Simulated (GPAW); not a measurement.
# TiAl (Pm-3m) in GPAW: single point with PBE

Aim: the single point of TiAl with PBE.

Program: GPAW 26.7.0. These are calculated values, not measurements. Logs are shortened: lines on timing, memory, paths and dates and some standing lists are left out, and cuts for length are marked. The log counts tension as positive stress, the text compression.

## (1) The structure

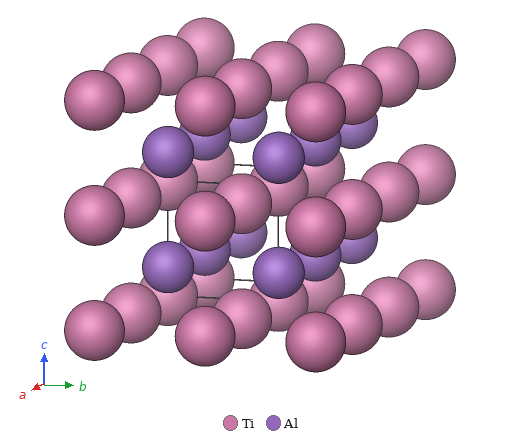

The structure, seen slightly off an axis (titanium pink, aluminium purple).

The cell comes from a database or a generator and needn't be the stable form of this composition.

## (2) Single point, PBE

The input, run.py:

```python
from ase.dft.bandgap import bandgap
from ase.io import read, write
from ase.units import GPa
from gpaw import GPAW, PW, setup_paths

setup_paths.insert(0, '.')

atoms = read('POSCAR')

calc = GPAW(mode=PW(450),
            xc='PBE',
            kpts={'size': (7, 7, 7), 'gamma': True},
            occupations={'name': 'fermi-dirac', 'width': 0.05},
            setups={'Al': 'jth', 'Ti': 'jth'},
            nbands=-10,
            maxiter=120,
            txt='gpaw.txt')
atoms.calc = calc
energy = atoms.get_potential_energy()
forces = atoms.get_forces()
stress = atoms.get_stress()
calc.write('gs.gpw')
write('result.traj', atoms)
print(f'Energy: {energy:.6f} eV')
print('Forces (eV/A):')
print(forces.round(4))
print('Stress (GPa):', (stress / GPa).round(3))
print('Fermi level:', round(calc.get_fermi_level(), 4), 'eV')
print(f'Gap: {bandgap(calc)[0]:.4f} eV, direct: {bandgap(calc, direct=True)[0]:.4f} eV')
```

The input, POSCAR:

```
TiAl
1.0
    3.1790640000      0.0000000000      0.0000000000
    0.0000000000      3.1790640000      0.0000000000
    0.0000000000      0.0000000000      3.1790640000
Ti Al
1 1
Direct
    0.0000000000      0.0000000000      0.0000000000
    0.5000000000      0.5000000000      0.5000000000
```

Potentials or basis: JTH PAW 2.0, PBE, pw.

Started as:

```console
> OMP_NUM_THREADS=1 python run.py
```

gpaw.txt:

```text
__  _  _
 | _ |_)|_||  |
 |__||  | ||/\| - 26.7.0

Input parameters:
  mode=PW(ecut=450.00000000000006),
  kpts=MonkhorstPack(size=(7, 7, 7), gamma=True),
  maxiter=120,
  nbands=-10,
  occupations=Occupations(name='fermi-dirac', width=0.05),
  setups={'Al': 'jth', 'Ti': 'jth'},
  xc=XC(name='PBE')

Diagonalizing LCAO Hamiltonian
Converting LCAO to pw mode
   .-------.
  /|       |
 * |       |
 | |  Al   |
 | .-------.
 |/       /
 Ti------*

Atoms  # Å, Bohr magnetons
|   | symbol |        x |        y |        z |    initial magnetic moments |
|---|--------|----------|----------|----------|-----------------------------|
| 0 |     Ti | 0.000000 | 0.000000 | 0.000000 | ( 0.0000,  0.0000,  0.0000) |
| 1 |     Al | 1.589532 | 1.589532 | 1.589532 | ( 0.0000,  0.0000,  0.0000) |

Unit cell  # Å
| periodic |        x |        y |        z |  lengths |    angles |
|----------|----------|----------|----------|----------|-----------|
|      yes | 3.179064 | 0.000000 | 0.000000 | 3.179064 | 90.000000 |
|      yes | 0.000000 | 3.179064 | 0.000000 | 3.179064 | 90.000000 |
|      yes | 0.000000 | 0.000000 | 3.179064 | 3.179064 | 90.000000 |

Number of symmetries: 48
Symmetry operations  # r_c * U_cc + t_c -> r_c
|    | kind |            matrix            |
|----|------|------------------------------|
|  0 |  E   |  1, 0, 0,  0, 1, 0,  0, 0, 1 |
|  1 |  σ   |  1, 0, 0,  0, 1, 0,  0, 0,-1 |
|  2 |  σ   |  1, 0, 0,  0, 0, 1,  0, 1, 0 |
|  3 |  C4  |  1, 0, 0,  0, 0, 1,  0,-1, 0 |
|  4 |  C4  |  1, 0, 0,  0, 0,-1,  0, 1, 0 |
|  5 |  σ   |  1, 0, 0,  0, 0,-1,  0,-1, 0 |
|  6 |  σ   |  1, 0, 0,  0,-1, 0,  0, 0, 1 |
|  7 |  C2  |  1, 0, 0,  0,-1, 0,  0, 0,-1 |
|  8 |  σ   |  0, 1, 0,  1, 0, 0,  0, 0, 1 |
|  9 |  C2  |  0, 1, 0,  1, 0, 0,  0, 0,-1 |
| 10 |  C3  |  0, 1, 0,  0, 0, 1,  1, 0, 0 |
| 11 |  S6  |  0, 1, 0,  0, 0, 1, -1, 0, 0 |
| 12 |  S6  |  0, 1, 0,  0, 0,-1,  1, 0, 0 |
| 13 |  C3  |  0, 1, 0,  0, 0,-1, -1, 0, 0 |
| 14 |  C4  |  0, 1, 0, -1, 0, 0,  0, 0, 1 |
| 15 |  S4  |  0, 1, 0, -1, 0, 0,  0, 0,-1 |
| 16 |  C3  |  0, 0, 1,  1, 0, 0,  0, 1, 0 |
| 17 |  S6  |  0, 0, 1,  1, 0, 0,  0,-1, 0 |
| 18 |  σ   |  0, 0, 1,  0, 1, 0,  1, 0, 0 |
| 19 |  C4  |  0, 0, 1,  0, 1, 0, -1, 0, 0 |
| 20 |  C2  |  0, 0, 1,  0,-1, 0,  1, 0, 0 |
| 21 |  S4  |  0, 0, 1,  0,-1, 0, -1, 0, 0 |
| 22 |  S6  |  0, 0, 1, -1, 0, 0,  0, 1, 0 |
| 23 |  C3  |  0, 0, 1, -1, 0, 0,  0,-1, 0 |
| 24 |  S6  |  0, 0,-1,  1, 0, 0,  0, 1, 0 |
| 25 |  C3  |  0, 0,-1,  1, 0, 0,  0,-1, 0 |
| 26 |  C4  |  0, 0,-1,  0, 1, 0,  1, 0, 0 |
| 27 |  σ   |  0, 0,-1,  0, 1, 0, -1, 0, 0 |
| 28 |  S4  |  0, 0,-1,  0,-1, 0,  1, 0, 0 |
| 29 |  C2  |  0, 0,-1,  0,-1, 0, -1, 0, 0 |
| 30 |  C3  |  0, 0,-1, -1, 0, 0,  0, 1, 0 |
| 31 |  S6  |  0, 0,-1, -1, 0, 0,  0,-1, 0 |
| 32 |  C4  |  0,-1, 0,  1, 0, 0,  0, 0, 1 |
| 33 |  S4  |  0,-1, 0,  1, 0, 0,  0, 0,-1 |
| 34 |  S6  |  0,-1, 0,  0, 0, 1,  1, 0, 0 |
| 35 |  C3  |  0,-1, 0,  0, 0, 1, -1, 0, 0 |
| 36 |  C3  |  0,-1, 0,  0, 0,-1,  1, 0, 0 |
| 37 |  S6  |  0,-1, 0,  0, 0,-1, -1, 0, 0 |
| 38 |  σ   |  0,-1, 0, -1, 0, 0,  0, 0, 1 |
| 39 |  C2  |  0,-1, 0, -1, 0, 0,  0, 0,-1 |
| 40 |  σ   | -1, 0, 0,  0, 1, 0,  0, 0, 1 |
| 41 |  C2  | -1, 0, 0,  0, 1, 0,  0, 0,-1 |
| 42 |  C2  | -1, 0, 0,  0, 0, 1,  0, 1, 0 |
| 43 |  S4  | -1, 0, 0,  0, 0, 1,  0,-1, 0 |
| 44 |  S4  | -1, 0, 0,  0, 0,-1,  0, 1, 0 |
| 45 |  C2  | -1, 0, 0,  0, 0,-1,  0,-1, 0 |
| 46 |  C2  | -1, 0, 0,  0,-1, 0,  0, 0, 1 |
| 47 |  i   | -1, 0, 0,  0,-1, 0,  0, 0,-1 |

BZ-sampling:
  Number of BZ points: 343
  Number of IBZ points: 20

  Monkhorst-Pack size: [7, 7, 7]
  Monkhorst-Pack shift: [0, 0, 0]

K-points  # in reciprocal-cell coordinates
|     |                                coordinates |     weight |
|-----|--------------------------------------------|------------|
|   0 | (  0.00000000,   0.00000000,   0.00000000) | 0.00291545 |
|   1 | (  0.14285714,   0.00000000,   0.00000000) | 0.01749271 |
|   2 | (  0.14285714,   0.14285714,   0.00000000) | 0.03498542 |
|   3 | (  0.14285714,   0.14285714,   0.14285714) | 0.02332362 |
|   4 | (  0.28571429,   0.00000000,   0.00000000) | 0.01749271 |
|   5 | (  0.28571429,   0.14285714,   0.00000000) | 0.06997085 |
|   6 | (  0.28571429,   0.14285714,   0.14285714) | 0.06997085 |
|   7 | (  0.28571429,   0.28571429,   0.00000000) | 0.03498542 |
|   8 | (  0.28571429,   0.28571429,   0.14285714) | 0.06997085 |
|   9 | (  0.28571429,   0.28571429,   0.28571429) | 0.02332362 |
| ... |                                            |            |
|  19 | (  0.42857143,   0.42857143,   0.42857143) | 0.02332362 |

Plane wave coefficients: 739
Cutoff: 450.00000000000006 eV

Spin-components: 1 (collinear spins)
Bands:           17
Projectors:      10
Spin-degeneracy: 2
Datatype:        complex128

Parallelization:
  kpt:    1
  domain: 1
  band:   1

Density:
  Valence electrons: 15.0
  Components: 1
  Grid points: [16 16 16]
  Charge: 0.0  # |e|

Potential:
  Grid points: [16 16 16]

species:
  Ti:
    name:    Titanium
    Z:       22.0
    valence: 12
    core:    10
    charge:  0.0  # [|e|]
    compensation charges:
      type: bessel
      rc: 1.06  # [Å]
      lmax: 2
    cutoffs:
      filter: 1.22  # [Å]
      core: 1.02  # [Å]
    projectors
    | kind |    occ | energy [eV] | rcut [Å] |
    |------|--------|-------------|----------|
    |   3s |  2.000 |     -59.323 |    1.221 |
    |   4s |  1.000 |      -3.729 |    1.221 |
    |   3p |  6.000 |     -35.705 |    1.112 |
    |    p |        |      20.409 |    1.112 |
    |   3d |  3.000 |      -1.915 |    1.112 |
    |    d |        |       4.082 |    1.112 |

    Using partial waves for Ti as LCAO basis

  Al:
    name:    Aluminium
    Z:       13.0
    valence: 3
    core:    10
    charge:  0.0  # [|e|]
    compensation charges:
      type: sinc
      rc: 0.85  # [Å]
      lmax: 2
    cutoffs:
      filter: 1.01  # [Å]
      core: 2.44  # [Å]
    projectors
    | kind |    occ | energy [eV] | rcut [Å] |
    |------|--------|-------------|----------|
    |   3s |  2.000 |      -7.753 |    1.007 |
    |    s |        |      40.817 |    1.007 |
    |   3p |  1.000 |      -2.712 |    1.007 |
    |    p |        |      54.423 |    1.007 |

    Using partial waves for Al as LCAO basis

Reference energy: -29829.352689  # eV

eigensolver:
  PPCG
  Converge bands: occupied
  niter=2

density mixing:
  MSR1-Mixer
  Pratt-step length: 0.05
  Maximum mixing coefficient: 0.75
  Old densities: 10
  SVD Regularization: 0.005
  Good broyden scale: 1.0
  Trust region scale: 1.0
  Backstep threshold: 4.0
  History deletion threshold: 6.0
  Fourier metric: weight=20.0, sigma=0.015

occupation numbers:
  Fermi-Dirac:
    width: 0.0500  # eV

poisson solver:
  ecut: 3600.0000000000005  # eV

xc functional:
  name: PBE with 2 nearest neighbor stencil

convergence criteria:
- Maximum [total energy] change in last 3 cyles: 0.0005 eV / valence electron
- Maximum integral of absolute [dens]ity change: 0.0001 electrons / valence electron
- Maximum integral of absolute [eigenst]ate change: 4e-08 eV^2 / valence electron
maximum number of iterations: 120

SCF iterations
|iter     | |      energy | eigst |  dens |
|---------|-|-------------|-------|-------|
|iter:   1| |  -14.272068 | +0.73 |       |
|iter:   2| |  -13.607960 | -1.62 | -0.79 |
|iter:   3| |  -12.102245 | -0.47 | -0.85 |
|iter:   4| |  -12.074990 | -2.29 | -1.53 |
|iter:   5| |  -12.066578 | -2.63 | -1.75 |
|iter:   6| |  -12.066284 | -4.13 | -2.67 |
|iter:   7| |  -12.066281c| -5.64 | -3.29 |
|iter:   8| |  -12.066283c| -6.88 | -3.90 |
|iter:   9| |  -12.066283c| -7.83c| -4.53c|

Converged in 9 steps
Energy contributions relative to reference atoms: (reference = -29829.352689)

Energy contributions:
  Kinetic:          16.330293
  Coulomb:         -18.111171
  Zero:             -0.049307
  External:          0.000000
  Xc:              -10.231240
  Entropy:          -0.009714
  Spinorbit:         0.000000
  ----------------------------
  Free energy:     -12.071140
  Extrapolated:    -12.066283

dipole moment: (-11.857922, -11.857922, -11.857922)  # |e|*Ang

Fermi level: 7.968
Eigenvalues  # (at kpt = [0.000, 0.000, 0.000])
| band index |      eig [eV] | occ [0-2] |
|------------|---------------|-----------|
|          0 |       -48.929 |     2.000 |
|          1 |       -25.139 |     2.000 |
|          2 |       -25.139 |     2.000 |
|          3 |       -25.139 |     2.000 |
|          4 |        -1.351 |     2.000 |
|          5 |         6.493 |     2.000 |
|          6 |         6.493 |     2.000 |
|          7 |         9.754 |     0.000 |
|          8 |         9.754 |     0.000 |
|          9 |         9.754 |     0.000 |
|         10 |        12.344 |     0.000 |
|         11 |        12.344 |     0.000 |
|         12 |        12.344 |     0.000 |
|         13 |        16.742 |     0.000 |
|         14 |        16.742 |     0.000 |
|        ... |               |           |
|         16 |        25.927 |     0.000 |

No gap
No difference between direct/indirect transitions

Forces  # eV/Ang
|       x |       y |       z |
|---------|---------|---------|
| 0.00000 | 0.00000 | 0.00000 |  # Ti   0
| 0.00000 | 0.00000 | 0.00000 |  # Al   1

Stress tensor  # eV/Ang^3
|         x |         y |         z |
|-----------|-----------|-----------|
| -0.003287 |  0.000000 |  0.000000 |
|  0.000000 | -0.003287 |  0.000000 |
|  0.000000 |  0.000000 | -0.003287 |

# Writing to gs.gpw (mode='')
```

It took 4.7 s on 1 thread of Arm Neoverse V2, shared host; peak memory 0.13 GiB.

Results:

```yaml
Free_energy: -12.0711 eV
Pressure: 0.5 GPa
Band_gap_on_the_k_mesh: none (metal or under the smearing width)
```

Caveat: the cutoff is short for stress and forces, so pressures can be off by a GPa or more; the program truncates these outside data sets.
